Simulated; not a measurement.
# HfO2: geometry relaxation (part 1 of 2)

System: HfO2 (3 atoms in the cell).
Method: DFT PBE, scalar-relativistic, plane waves, PAW, no spin polarisation.

The structure derives from an entry of the Crystallography Open Database.

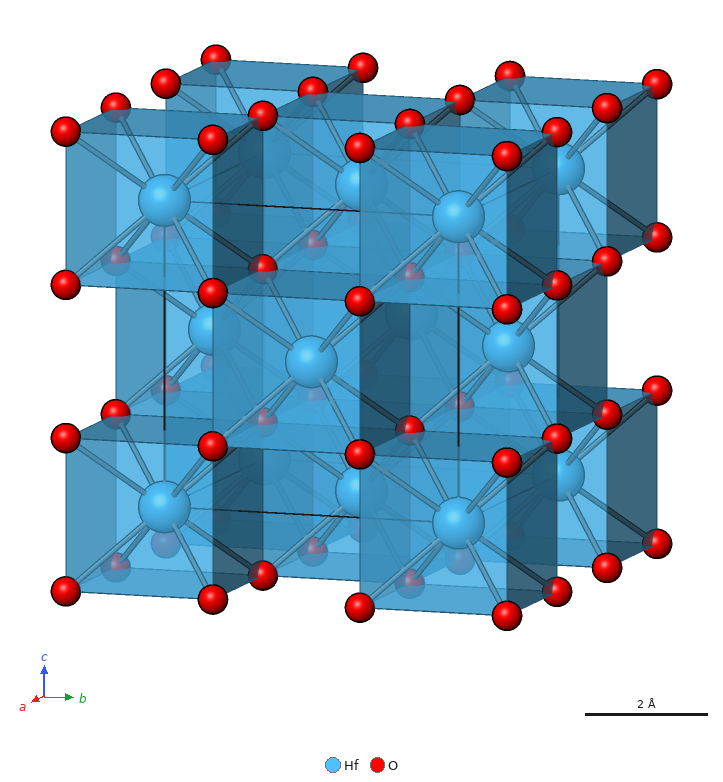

*The structure as given in the input (polyhedral view of the cell 4 times as large as that of the calculation, set on its symmetry axes, seen slightly off an axis; polyhedra are completed across the faces of the cell). An atom can appear more than once, as a periodic image.*

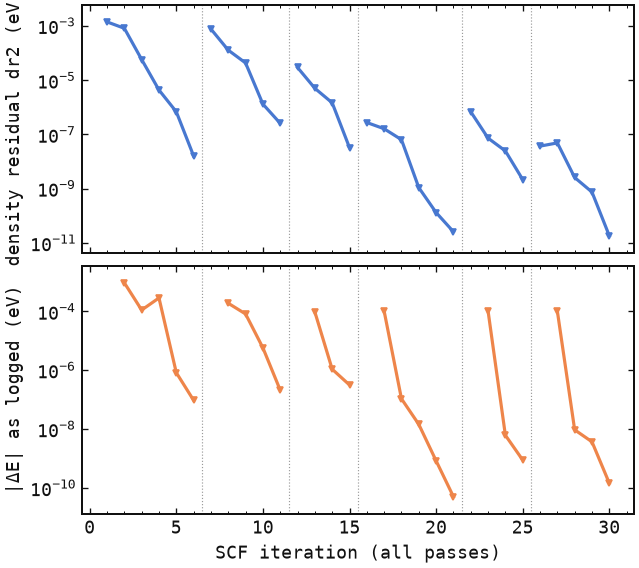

*Convergence of the self-consistent field: density residual dr2 and size of the energy change against the SCF iteration. The dotted lines part the SCF passes of the relaxation: geometry steps, rejected trials and re-solves on a re-selected basis.*

The 6 passes take 4 to 6 iterations each, 30 in all.

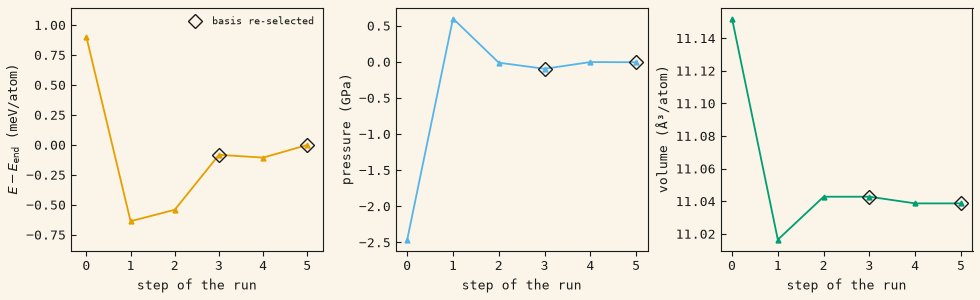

*Progress of the relaxation, step by step (the first geometry is step 0 here and step 1 in the log).*

No atom moves by more than 0.005 Å relative to the cell. The volume changes by −1.0 %, with a = b = c 5.115 → 5.098 Å (−0.3 %). Distances before and after: Hf1–O2 2.215 → 2.207 Å. The space group stays Fm-3m (No. 225). Over 3 geometry steps the energy falls by 1.0 meV per atom. All forces vanish by symmetry, so only the cell relaxes. Pressure: −2.46 GPa at the start and 0.00 GPa at the end. The energy change given includes the shifts at the re-selections in mid-walk, which come without any move. A last SCF at the same geometry on a re-selected plane-wave basis shifts the energy by +0.1 meV per atom. (Atoms are counted from 1 in the order of the input.)

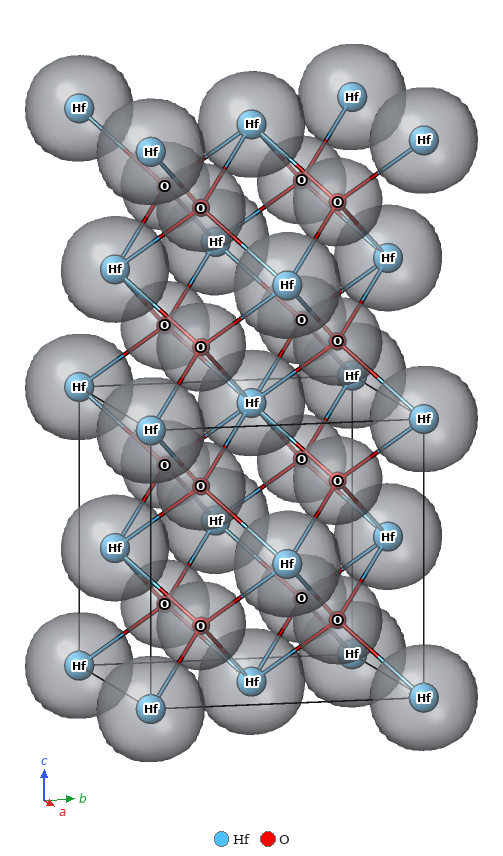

*Isosurface of the valence charge density (pseudo) at 0.8 e/Å³ (grey), seen slightly off an axis. Sticks mark near contacts. The outline is the cell set on symmetry axes.*

At this value the density breaks into separate islands; it holds about 85 % of the electrons treated as valence (semicore included). It is pinched off along the Hf–O (2.21 Å) contacts. On the grid the lowest density along these lines, outside the cores, is 0.53 e/Å³ (Hf–O, 2.21 Å). The fields are those of the smooth PAW valence density.

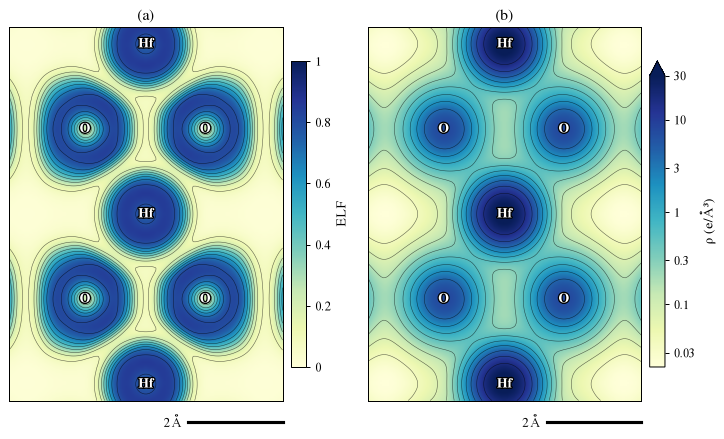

*(a) electron localisation function; (b) valence charge density (pseudo) on the (101) plane of the conventional cell.*

Atoms in the plane: Hf and O. Hf–O (2.21 Å): ρ is about 0.56 e/Å³ halfway; the ELF peaks at about 0.85 in the valence shell of O, 0.6 Å from its nucleus, and drops to about 0.15 between the two atoms. Away from the nuclei the density in this plane falls to 0.02 e/Å³ at its lowest. The strong features right at Hf lie inside the PAW spheres (semicore, d or f shells) and say nothing about bonding.

These pictures come from the run below.

### Input
```yaml
crystal:
  lattice:
    - [0.0, 2.5575, 2.5575]
    - [2.5575, 0.0, 2.5575]
    - [2.5575, 2.5575, 0.0]
  atoms:
    - { symbol: Hf, position: [0.0, 0.0, 0.0] }
    - { symbol: O, position: [0.25, 0.25, 0.25] }
    - { symbol: O, position: [0.75, 0.75, 0.75] }
basis:
  ecutwfc: 420
kpoints:
  mp_grid: { grid: [8, 8, 8] }
hamiltonian:
  xc: pbe
scf:
  occupations: { method: gaussian, width: 0.02 }
output:
  forces: true
  stress: true
  eigenvalues: true
  write_density: true
  write_potential: true
  elf: true
  volumetric_format: npy
relax:
  adjacent_minimum: "off"
  f_tol: 0.005
  max_steps: 80
  cell: { stress_tol: 0.05 }
```

Launched with:
```bash
dft run input.yaml --threads 8 --pin off --max-ram 20480MiB --backend cpu --events-out ev --progress --plain --runs-dir out
```

### Log
```
Engine: dft, aarch64-unknown-linux-gnu
Pseudopotentials: kind: paw
Pseudopotential: Hf, paw, valence charge 26, recommended cutoff 420 eV (normal), Hf.paw
Pseudopotential: O, paw, valence charge 6, recommended cutoff 420 eV (normal), O.paw
Functional definition: PBE
  parameter kappa = 0.804
  parameter beta = 0.06672455060314922
  exchange = pbe_x(kappa = kappa, mu = beta*pi^2/3)
  correlation = pbe_c(beta = beta)
Crystal: 3 atoms, lattice volume = 33.456 Å³
Basis set: ecut = 420 eV, 645 PW (Γ), exchange–correlation on 50×50×50 points (8 copies of the dense FFT grid, shifted against one another)
Bands: 23, of which v1, the nominal top of the filled ones, is band 19 counted from 1 (18 counted from 0)
Symmetry: 48 space group operations
Space group: Fm-3m (ITA 225), of the structure as read, at distance tolerance 3.2e-5 Å
k-points: 29 of 512
Non-local potential: Hf, projectors of the file, l = 0: 3, l = 1: 2, l = 2: 2, l = 3: 3
Non-local potential: O, projectors of the file, l = 0: 2, l = 1: 2, l = 2: 1
PAW form: soft (Blöchl's): semilocal exchange-correlation on the pseudo side does not see the compensation charge
PAW one-centre angular grid: Hf, 590 points (default); XC on 64 Gauss nodes
PAW one-centre angular grid: O, 110 points (default); XC on 64 Gauss nodes
Initial density: superposition of atomic densities (neutral atoms: chi_scale 0, normalization atom), corrected by the library's trained network
Initial wavefunctions: pseudopotential atomic-orbital guess
Functional: x = pbe(κ = 0.804, μ = 0.2195149727645171), c = pbe(β = 0.06672455060314922)
SCF iter   1: F=—  HF=-16861.406323 eV  |F-HF|=—  |Δ(HF+E_count)|=         —  Δρ=2.41e-3  dr2=1.40e-3  ethr=1.77e-3  ⟨swp⟩=4.9  Hψ=2468  notcnv=0
preconditioner: auto → none  [insulator: Δε(μ)=3.739 eV  Ē_g=18.148 eV  σ=0.020 eV  W_gap=1.00  n_scr=14 (ndim 8)  ℏωp=38.5 eV  f_vac=0.066  D(μ)=0.00/eV (n_scr^D=0)  ε∞_Penn≈5.5]
SCF iter   2: F=—  HF=-16861.407248 eV  |F-HF|=—  |Δ(HF+E_count)|=   9.25e-4  Δρ=1.83e-3  dr2=8.14e-4  ethr=3.69e-6  ⟨swp⟩=2.0  Hψ=1498  notcnv=0
SCF iter   3: F=—  HF=-16861.407138 eV  |F-HF|=—  |Δ(HF+E_count)|=   1.10e-4  Δρ=6.76e-4  dr2=5.74e-5  ethr=2.14e-6  ⟨swp⟩=2.0  Hψ=988  notcnv=0
SCF iter   4: F=—  HF=-16861.407421 eV  |F-HF|=—  |Δ(HF+E_count)|=   2.83e-4  Δρ=1.23e-4  dr2=4.30e-6  ethr=1.51e-7  ⟨swp⟩=2.0  Hψ=1233  notcnv=0
SCF iter   5: F=—  HF=-16861.407421 eV  |F-HF|=—  |Δ(HF+E_count)|=   8.22e-7  Δρ=5.54e-5  dr2=6.77e-7  ethr=1.13e-8  ⟨swp⟩=2.1  Hψ=863  notcnv=0
SCF iter   6: F=-16861.407420 eV  HF=-16861.407420 eV  |F-HF|=6.34e-8  |Δ(HF+E_count)|=   9.49e-8  Δρ=9.68e-6  dr2=1.59e-8  ethr=2.63e-10  ⟨swp⟩=6.2  Hψ=4689  notcnv=0
SCF 1 converged in 6 iterations: F = -16861.407420 eV  dr2 = 1.59e-8
  greatest PAW one-centre occupation: 0.999 electrons in one spin orbital (limit 2), on the Hf atom at site 0 (counted from 0), in its partial waves of l = 3
relax step   1: F+E_penalty+E_count = -16861.40742041 eV  Δ(F+E_penalty+E_count) = +0.000e0 eV  max|allowed force component| = 1.156e-18 eV/Å  Δτ_max = 0.0000 Å  P = -2.461 GPa  Ω = 33.456 Å³  (6 SCF iters, dr2 threshold 1.00e-7 eV, accepted)
Crystal: 3 atoms, lattice volume = 33.049 Å³
Initial density: handed on by an earlier stage of this run
Initial wavefunctions: those handed on with the density
iter 1 solved again at ethr=2.50e-6 eV; its pass at ethr=3.10e-3 eV (dr2=9.49e-4 eV) is discarded
SCF iter   1: F=—  HF=-16861.412144 eV  |F-HF|=—  |Δ(HF+E_count)|=         —  Δρ=1.64e-3  dr2=7.63e-4  ethr=2.50e-6  ⟨swp⟩=2.0  Hψ=3498  notcnv=0
preconditioner: auto → none  [insulator: Δε(μ)=3.755 eV  Ē_g=18.220 eV  σ=0.020 eV  W_gap=1.00  n_scr=14 (ndim 8)  ℏωp=38.8 eV  f_vac=0.067  D(μ)=0.00/eV (n_scr^D=0)  ε∞_Penn≈5.5]
SCF iter   2: F=—  HF=-16861.411957 eV  |F-HF|=—  |Δ(HF+E_count)|=   1.87e-4  Δρ=6.31e-4  dr2=1.27e-4  ethr=2.01e-6  ⟨swp⟩=2.0  Hψ=1123  notcnv=0
SCF iter   3: F=—  HF=-16861.412038 eV  |F-HF|=—  |Δ(HF+E_count)|=   8.09e-5  Δρ=3.86e-4  dr2=4.28e-5  ethr=3.33e-7  ⟨swp⟩=2.0  Hψ=1044  notcnv=0
SCF iter   4: F=—  HF=-16861.412032 eV  |F-HF|=—  |Δ(HF+E_count)|=   5.74e-6  Δρ=9.01e-5  dr2=1.30e-6  ethr=1.13e-7  ⟨swp⟩=2.0  Hψ=1102  notcnv=0
SCF iter   5: F=-16861.412033 eV  HF=-16861.412032 eV  |F-HF|=2.32e-7  |Δ(HF+E_count)|=   2.10e-7  Δρ=4.02e-5  dr2=2.54e-7  ethr=7.89e-10  ⟨swp⟩=9.7  Hψ=5536  notcnv=0
SCF 2 converged in 5 iterations: F = -16861.412033 eV  dr2 = 2.54e-7
  Residual-converged pass: ⟨swp⟩=1.0  Hψ=783  notcnv=0  max |occ|·‖R‖ = 7.0e-9 eV (tolerance 1.0e-8 eV)  dr2=2.54e-7  dr2_onsite=1.06e-8  max |Δocc| = 0.0e0
relax step   2: F+E_penalty+E_count = -16861.41203269 eV  Δ(F+E_penalty+E_count) = -4.612e-3 eV  max|allowed force component| = 2.602e-17 eV/Å  Δτ_max = 0.0000 Å  P = +0.601 GPa  Ω = 33.049 Å³  energy of the carried Pulay correction = +2.210e-3 eV  (5 SCF iters, dr2 threshold 3.00e-7 eV, accepted)
Crystal: 3 atoms, lattice volume = 33.128 Å³
iter 1 solved again at ethr=9.58e-8 eV; its pass at ethr=3.10e-3 eV (dr2=3.64e-5 eV) is discarded
SCF iter   1: F=—  HF=-16861.411653 eV  |F-HF|=—  |Δ(HF+E_count)|=         —  Δρ=3.32e-4  dr2=2.91e-5  ethr=9.58e-8  ⟨swp⟩=2.0  Hψ=3428  notcnv=0
preconditioner: auto → none  [insulator: Δε(μ)=3.744 eV  Ē_g=18.200 eV  σ=0.020 eV  W_gap=1.00  n_scr=14 (ndim 8)  ℏωp=38.7 eV  f_vac=0.071  D(μ)=0.00/eV (n_scr^D=0)  ε∞_Penn≈5.5]
SCF iter   2: F=—  HF=-16861.411748 eV  |F-HF|=—  |Δ(HF+E_count)|=   9.44e-5  Δρ=1.18e-4  dr2=4.97e-6  ethr=7.66e-8  ⟨swp⟩=2.0  Hψ=1102  notcnv=0
SCF iter   3: F=—  HF=-16861.411747 eV  |F-HF|=—  |Δ(HF+E_count)|=   1.08e-6  Δρ=7.37e-5  dr2=1.45e-6  ethr=1.31e-8  ⟨swp⟩=2.0  Hψ=1055  notcnv=0
SCF iter   4: F=-16861.411746 eV  HF=-16861.411746 eV  |F-HF|=2.20e-8  |Δ(HF+E_count)|=   3.15e-7  Δρ=1.36e-5  dr2=3.22e-8  ethr=7.89e-10  ⟨swp⟩=6.2  Hψ=4633  notcnv=0
SCF 3 converged in 4 iterations: F = -16861.411746 eV  dr2 = 3.22e-8
relax step   3: F+E_penalty+E_count = -16861.41174641 eV  Δ(F+E_penalty+E_count) = +2.863e-4 eV  max|allowed force component| = 2.024e-17 eV/Å  Δτ_max = 0.0000 Å  P = -0.011 GPa  Ω = 33.128 Å³  energy of the carried Pulay correction = +1.778e-3 eV  (4 SCF iters, dr2 threshold 3.00e-7 eV, accepted)
Initial wavefunctions: pseudopotential atomic-orbital guess (no wavefunctions were taken with the density)
iter 1 solved again at ethr=3.12e-8 eV; its pass at ethr=3.10e-3 eV (dr2=1.19e-5 eV) is discarded
```
